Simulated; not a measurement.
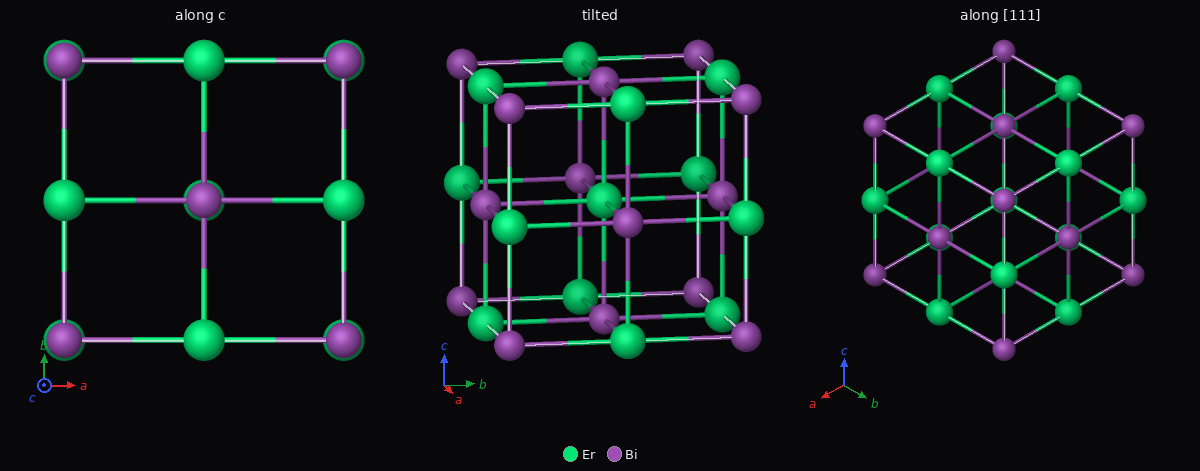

The crystal in a ball-and-stick representation, seen along the c axis, slightly off an axis and along [111]. The conventional unit cell is drawn as a box.

Connected in the drawing: Bi–Er up to 3.90 Å (cut-off distances).

Question: Which compound is drawn?

Answer: ErBi. The cell holds 4 Er, 4 Bi, counting shared atoms by their share.

Question: What lattice type does the structure have?

Answer: Face-centred cubic.

Question: Which known structure type is this?

Answer: Rock salt (NaCl type).

Question: What is the coordination of Er?

Answer: Each Er has six Bi in an octahedral arrangement.

Question: Describe the bonded network.

Answer: The bonds build a three-dimensional framework.

The model was built from a structure as deposited in the Crystallography Open Database. Earlier steps of the study may have refined or changed the cell and positions. A calculation with the program used it as input.

Time and hardware: the run behind this (2 atoms in its input) took 74 s of wall time on 4 threads of Arm Neoverse V1, with a peak memory of 0.8 GiB. The host was shared, so the time is rough. The program was a development build.
